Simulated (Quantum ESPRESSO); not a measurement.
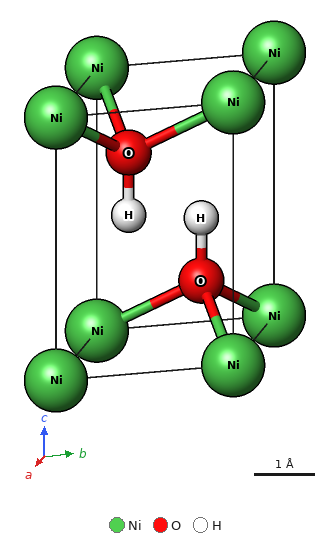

The input geometry (ball-and-stick view of the cell of the calculation, seen slightly off an axis). Near neighbours in the crystal (not all of them lie inside the picture): Ni has 6 O at 2.06 Å; O has 1 H at 1.10 Å and 3 Ni at 2.06 Å; H has 1 O at 1.10 Å.

**Band-structure run, with input and output: NiH$_{2}$O$_{2}$ (part 1 of 2)**

The run: band-structure run of NiH$_{2}$O$_{2}$ (P-3m1, 5 atoms in the cell). Method and program: Kohn-Sham DFT of a periodic cell, LDA, GBRV 1.5 LDA, spin-polarised (Quantum ESPRESSO 7.5).

The structure derives from an entry of the Crystallography Open Database.

Input
```
&CONTROL
  calculation = 'scf'
  prefix = 'pwscf'
  outdir = './tmp'
  pseudo_dir = './pseudo'
  tprnfor = .true.
  tstress = .true.
  disk_io = 'low'
/
&SYSTEM
  ibrav = 0
  celldm(1) = 8
  nat = 5
  ntyp = 3
  ecutwfc = 45
  ecutrho = 360
  nbnd = 27
  occupations = 'smearing'
  smearing = 'fd'
  degauss = 0.00367493
  nspin = 2
  starting_magnetization(1) = 0.0556
  starting_magnetization(2) = 0
  starting_magnetization(3) = 0
/
&ELECTRONS
  conv_thr = 1d-09
  electron_maxstep = 120
  mixing_beta = 0.3
/
ATOMIC_SPECIES
Ni    58.6934 ni_lda_v1.4.uspp.F.UPF
O     15.9990 o_lda_v1.2.uspp.F.UPF
H      1.0080 h_lda_v1.4.uspp.F.UPF
CELL_PARAMETERS alat
  0.7385994558100   0.0000000000000   0.0000000000000
 -0.3692997279050   0.6396458919639   0.0000000000000
  0.0000000000000   0.0000000000000   1.0880098162533
ATOMIC_POSITIONS crystal
Ni     0.0000000000    0.0000000000    0.0000000000
O      0.6666666667    0.3333333333    0.7847000000
O      0.3333333333    0.6666666667    0.2153000000
H      0.6666666667    0.3333333333    0.5463000000
H      0.3333333333    0.6666666667    0.4537000000
K_POINTS automatic
10 10 6 0 0 0
```

File bands.in
```
&CONTROL
  calculation = 'bands'
  prefix = 'pwscf'
  outdir = './tmp'
  pseudo_dir = './pseudo'
  disk_io = 'low'
  verbosity = 'high'
/
&SYSTEM
  ibrav = 0
  celldm(1) = 8
  nat = 5
  ntyp = 3
  ecutwfc = 45
  ecutrho = 360
  nbnd = 27
  occupations = 'smearing'
  smearing = 'fd'
  degauss = 0.00367493
  nspin = 2
  starting_magnetization(1) = 0.0556
  starting_magnetization(2) = 0
  starting_magnetization(3) = 0
/
&ELECTRONS
  conv_thr = 1d-08
  electron_maxstep = 120
  mixing_beta = 0.3
  diago_full_acc = .true.
  startingwfc = 'random'
/
ATOMIC_SPECIES
Ni    58.6934 ni_lda_v1.4.uspp.F.UPF
O     15.9990 o_lda_v1.2.uspp.F.UPF
H      1.0080 h_lda_v1.4.uspp.F.UPF
CELL_PARAMETERS alat
  0.7385994558100   0.0000000000000   0.0000000000000
 -0.3692997279050   0.6396458919639   0.0000000000000
  0.0000000000000   0.0000000000000   1.0880098162533
ATOMIC_POSITIONS crystal
Ni     0.0000000000    0.0000000000    0.0000000000
O      0.6666666667    0.3333333333    0.7847000000
O      0.3333333333    0.6666666667    0.2153000000
H      0.6666666667    0.3333333333    0.5463000000
H      0.3333333333    0.6666666667    0.4537000000
K_POINTS crystal
60
 0.0000000000  0.0000000000  0.0000000000 1
 0.0714285714  0.0000000000  0.0000000000 1
 0.1428571429  0.0000000000  0.0000000000 1
 0.2142857143  0.0000000000  0.0000000000 1
 0.2857142857  0.0000000000  0.0000000000 1
 0.3571428571  0.0000000000  0.0000000000 1
 0.4285714286  0.0000000000  0.0000000000 1
 0.5000000000  0.0000000000  0.0000000000 1
 0.4583333333  0.0833333333  0.0000000000 1
 0.4166666667  0.1666666667  0.0000000000 1
 0.3750000000  0.2500000000  0.0000000000 1
 0.3333333333  0.3333333333  0.0000000000 1
 0.2962962963  0.2962962963  0.0000000000 1
 0.2592592593  0.2592592593  0.0000000000 1
 0.2222222222  0.2222222222  0.0000000000 1
 0.1851851852  0.1851851852  0.0000000000 1
 0.1481481481  0.1481481481  0.0000000000 1
 0.1111111111  0.1111111111  0.0000000000 1
 0.0740740741  0.0740740741  0.0000000000 1
 0.0370370370  0.0370370370  0.0000000000 1
 0.0000000000  0.0000000000  0.0000000000 1
 0.0000000000  0.0000000000  0.1250000000 1
 0.0000000000  0.0000000000  0.2500000000 1
 0.0000000000  0.0000000000  0.3750000000 1
 0.0000000000  0.0000000000  0.5000000000 1
 0.0625000000  0.0000000000  0.5000000000 1
 0.1250000000  0.0000000000  0.5000000000 1
 0.1875000000  0.0000000000  0.5000000000 1
 0.2500000000  0.0000000000  0.5000000000 1
 0.3125000000  0.0000000000  0.5000000000 1
 0.3750000000  0.0000000000  0.5000000000 1
 0.4375000000  0.0000000000  0.5000000000 1
 0.5000000000  0.0000000000  0.5000000000 1
 0.4666666667  0.0666666667  0.5000000000 1
 0.4333333333  0.1333333333  0.5000000000 1
 0.4000000000  0.2000000000  0.5000000000 1
 0.3666666667  0.2666666667  0.5000000000 1
 0.3333333333  0.3333333333  0.5000000000 1
 0.3000000000  0.3000000000  0.5000000000 1
 0.2666666667  0.2666666667  0.5000000000 1
 0.2333333333  0.2333333333  0.5000000000 1
 0.2000000000  0.2000000000  0.5000000000 1
 0.1666666667  0.1666666667  0.5000000000 1
 0.1333333333  0.1333333333  0.5000000000 1
 0.1000000000  0.1000000000  0.5000000000 1
 0.0666666667  0.0666666667  0.5000000000 1
 0.0333333333  0.0333333333  0.5000000000 1
 0.0000000000  0.0000000000  0.5000000000 1
 0.5000000000  0.0000000000  0.5000000000 1
 0.5000000000  0.0000000000  0.4000000000 1
 0.5000000000  0.0000000000  0.3000000000 1
 0.5000000000  0.0000000000  0.2000000000 1
 0.5000000000  0.0000000000  0.1000000000 1
 0.5000000000  0.0000000000  0.0000000000 1
 0.3333333333  0.3333333333  0.0000000000 1
 0.3333333333  0.3333333333  0.1000000000 1
 0.3333333333  0.3333333333  0.2000000000 1
 0.3333333333  0.3333333333  0.3000000000 1
 0.3333333333  0.3333333333  0.4000000000 1
 0.3333333333  0.3333333333  0.5000000000 1
```

Launch command:
```bash
OMP_NUM_THREADS=1 mpirun -n 2 pw.x -nk 2 -in pw.in > pw.out
OMP_NUM_THREADS=1 mpirun -n 2 pw.x -nk 2 -in bands.in > bands.out
```

What the program printed
```
This program is part of the open-source Quantum ESPRESSO suite
     for quantum simulation of materials; please cite
         "P. Giannozzi et al., J. Phys.:Condens. Matter 21 395502 (2009);
         "P. Giannozzi et al., J. Phys.:Condens. Matter 29 465901 (2017);
         "P. Giannozzi et al., J. Chem. Phys. 152 154105 (2020);
          URL
     in publications or presentations arising from this work. More details at

     Message from routine setup:
     using ibrav=0 with symmetry is DISCOURAGED, use correct ibrav instead

     K-points division:     npool     =       2
     Subspace diagonalization in iterative solution of the eigenvalue problem:
     a serial algorithm will be used

     G-vector sticks info
     --------------------
     sticks:   dense  smooth     PW     G-vecs:    dense   smooth      PW
     Sum         859     433    127                30311    10753    1827

     Using Slab Decomposition

     bravais-lattice index     =            0
     lattice parameter (alat)  =       8.0000  a.u.
     unit-cell volume          =     263.1791 (a.u.)^3
     number of atoms/cell      =            5
     number of atomic types    =            3
     number of electrons       =        32.00
     number of Kohn-Sham states=           27
     kinetic-energy cutoff     =      45.0000  Ry
     charge density cutoff     =     360.0000  Ry
     scf convergence threshold =      1.0E-09
     mixing beta               =       0.3000
     number of iterations used =            8  plain     mixing
     Exchange-correlation=  SLA  PZ   NOGX NOGC
                           (   1   1   0   0   0   0   0)

     celldm(1)=   8.000000  celldm(2)=   0.000000  celldm(3)=   0.000000
     celldm(4)=   0.000000  celldm(5)=   0.000000  celldm(6)=   0.000000

     crystal axes: (cart. coord. in units of alat)
               a(1) = (   0.738599   0.000000   0.000000 )
               a(2) = (  -0.369300   0.639646   0.000000 )
               a(3) = (   0.000000   0.000000   1.088010 )

     reciprocal axes: (cart. coord. in units 2 pi/alat)
               b(1) = (  1.353914  0.781683 -0.000000 )
               b(2) = (  0.000000  1.563365  0.000000 )
               b(3) = (  0.000000 -0.000000  0.919109 )

     PseudoPot. # 1 for Ni read from file:
     ni_lda_v1.4.uspp.F.UPF
     Pseudo is Ultrasoft + core correction, Zval = 18.0
     Generated by new atomic code, or converted to UPF format
     Using radial grid of  865 points,  6 beta functions with:
                l(1) =   0
                l(2) =   0
                l(3) =   1
                l(4) =   1
                l(5) =   2
                l(6) =   2
     Q(r) pseudized with 10 coefficients,  rinner =    0.980   0.980   0.980
                                                       0.980   0.980

     PseudoPot. # 2 for O  read from file:
     o_lda_v1.2.uspp.F.UPF
     Pseudo is Ultrasoft + core correction, Zval =  6.0
     Generated by new atomic code, or converted to UPF format
     Using radial grid of  737 points,  5 beta functions with:
                l(1) =   0
                l(2) =   0
                l(3) =   1
                l(4) =   1
                l(5) =   2
     Q(r) pseudized with  8 coefficients,  rinner =    0.900   0.900   0.900
                                                       0.900   0.900

     PseudoPot. # 3 for H  read from file:
     h_lda_v1.4.uspp.F.UPF
     Pseudo is Ultrasoft, Zval =  1.0
     Generated by new atomic code, or converted to UPF format
     Using radial grid of  615 points,  2 beta functions with:
                l(1) =   0
                l(2) =   0
     Q(r) pseudized with  8 coefficients,  rinner =    0.700

     atomic species   valence    mass     pseudopotential
     Ni               18.00    58.69340     Ni( 1.00)
     O                 6.00    15.99900     O ( 1.00)
     H                 1.00     1.00800     H ( 1.00)

     Starting magnetic structure
     atomic species   magnetization
     Ni              0.056
     O               0.000
     H               0.000

     12 Sym. Ops., with inversion, found

   Cartesian axes

     site n.     atom                  positions (alat units)
         1        Ni     tau(   1) = (   0.0000000   0.0000000   0.0000000  )
         2        O      tau(   2) = (   0.3692997   0.2132153   0.8537613  )
         3        O      tau(   3) = (  -0.0000000   0.4264306   0.2342485  )
         4        H      tau(   4) = (   0.3692997   0.2132153   0.5943798  )
         5        H      tau(   5) = (  -0.0000000   0.4264306   0.4936301  )

     number of k points=    72  Fermi-Dirac smearing, width (Ry)=  0.0037
                       cart. coord. in units 2pi/alat
        k(    1) = (   0.0000000   0.0000000   0.0000000), wk =   0.0016667
        k(    2) = (   0.0000000   0.0000000   0.1531849), wk =   0.0033333
        k(    3) = (   0.0000000   0.0000000   0.3063698), wk =   0.0033333
        k(    4) = (   0.0000000   0.0000000  -0.4595547), wk =   0.0016667
        k(    5) = (   0.0000000   0.1563365   0.0000000), wk =   0.0100000
        k(    6) = (   0.0000000   0.1563365   0.1531849), wk =   0.0100000
        k(    7) = (   0.0000000   0.1563365   0.3063698), wk =   0.0100000
        k(    8) = (   0.0000000   0.1563365  -0.4595547), wk =   0.0100000
        k(    9) = (   0.0000000   0.3126730   0.0000000), wk =   0.0100000
        k(   10) = (   0.0000000   0.3126730   0.1531849), wk =   0.0100000
        k(   11) = (   0.0000000   0.3126730   0.3063698), wk =   0.0100000
        k(   12) = (   0.0000000   0.3126730  -0.4595547), wk =   0.0100000
        k(   13) = (   0.0000000   0.4690095   0.0000000), wk =   0.0100000
        k(   14) = (   0.0000000   0.4690095   0.1531849), wk =   0.0100000
        k(   15) = (   0.0000000   0.4690095   0.3063698), wk =   0.0100000
        k(   16) = (   0.0000000   0.4690095  -0.4595547), wk =   0.0100000
        k(   17) = (   0.0000000   0.6253460   0.0000000), wk =   0.0100000
        k(   18) = (   0.0000000   0.6253460   0.1531849), wk =   0.0100000
        k(   19) = (   0.0000000   0.6253460   0.3063698), wk =   0.0100000
        k(   20) = (   0.0000000   0.6253460  -0.4595547), wk =   0.0100000
        k(   21) = (   0.0000000  -0.7816825   0.0000000), wk =   0.0050000
        k(   22) = (   0.0000000  -0.7816825   0.1531849), wk =   0.0100000
        k(   23) = (   0.0000000  -0.7816825   0.3063698), wk =   0.0100000
        k(   24) = (   0.0000000  -0.7816825  -0.4595547), wk =   0.0050000
        k(   25) = (   0.1353914   0.2345048   0.0000000), wk =   0.0100000
        k(   26) = (   0.1353914   0.2345048   0.1531849), wk =   0.0200000
        k(   27) = (   0.1353914   0.2345048   0.3063698), wk =   0.0200000
        k(   28) = (   0.1353914   0.2345048  -0.4595547), wk =   0.0100000
        k(   29) = (   0.1353914   0.3908413   0.0000000), wk =   0.0200000
        k(   30) = (   0.1353914   0.3908413   0.1531849), wk =   0.0200000
        k(   31) = (   0.1353914   0.3908413   0.3063698), wk =   0.0200000
        k(   32) = (   0.1353914   0.3908413  -0.4595547), wk =   0.0200000
        k(   33) = (   0.1353914   0.5471778   0.0000000), wk =   0.0200000
        k(   34) = (   0.1353914   0.5471778   0.1531849), wk =   0.0200000
        k(   35) = (   0.1353914   0.5471778   0.3063698), wk =   0.0200000
        k(   36) = (   0.1353914   0.5471778  -0.4595547), wk =   0.0200000
        k(   37) = (   0.1353914   0.7035143   0.0000000), wk =   0.0200000
        k(   38) = (   0.1353914   0.7035143   0.1531849), wk =   0.0200000
        k(   39) = (   0.1353914   0.7035143   0.3063698), wk =   0.0200000
        k(   40) = (   0.1353914   0.7035143  -0.4595547), wk =   0.0200000
        k(   41) = (   0.2707828   0.4690095   0.0000000), wk =   0.0100000
        k(   42) = (   0.2707828   0.4690095   0.1531849), wk =   0.0200000
        k(   43) = (   0.2707828   0.4690095   0.3063698), wk =   0.0200000
        k(   44) = (   0.2707828   0.4690095  -0.4595547), wk =   0.0100000
        k(   45) = (   0.2707828   0.6253460   0.0000000), wk =   0.0200000
        k(   46) = (   0.2707828   0.6253460   0.1531849), wk =   0.0200000
        k(   47) = (   0.2707828   0.6253460   0.3063698), wk =   0.0200000
        k(   48) = (   0.2707828   0.6253460  -0.4595547), wk =   0.0200000
        k(   49) = (   0.2707828   0.7816825   0.0000000), wk =   0.0100000
        k(   50) = (   0.2707828   0.7816825   0.1531849), wk =   0.0200000
        k(   51) = (   0.2707828   0.7816825   0.3063698), wk =   0.0200000
        k(   52) = (   0.2707828   0.7816825  -0.4595547), wk =   0.0100000
        k(   53) = (   0.4061741   0.7035143   0.0000000), wk =   0.0100000
        k(   54) = (   0.4061741   0.7035143   0.1531849), wk =   0.0200000
        k(   55) = (   0.4061741   0.7035143   0.3063698), wk =   0.0200000
        k(   56) = (   0.4061741   0.7035143  -0.4595547), wk =   0.0100000
        k(   57) = (   0.0000000   0.1563365  -0.1531849), wk =   0.0100000
        k(   58) = (   0.0000000   0.1563365  -0.3063698), wk =   0.0100000
        k(   59) = (   0.0000000   0.3126730  -0.1531849), wk =   0.0100000
        k(   60) = (   0.0000000   0.3126730  -0.3063698), wk =   0.0100000
        k(   61) = (   0.0000000   0.4690095  -0.1531849), wk =   0.0100000
        k(   62) = (   0.0000000   0.4690095  -0.3063698), wk =   0.0100000
        k(   63) = (   0.0000000   0.6253460  -0.1531849), wk =   0.0100000
        k(   64) = (   0.0000000   0.6253460  -0.3063698), wk =   0.0100000
        k(   65) = (  -0.1353914   0.3908413  -0.1531849), wk =   0.0200000
        k(   66) = (  -0.1353914   0.3908413  -0.3063698), wk =   0.0200000
        k(   67) = (  -0.1353914   0.5471778  -0.1531849), wk =   0.0200000
```

The LDA band structure behind this (5 atoms in its input) needed 80 s of wall time on 2 MPI ranks of Arm Neoverse V2. The host was shared, so the time is rough.
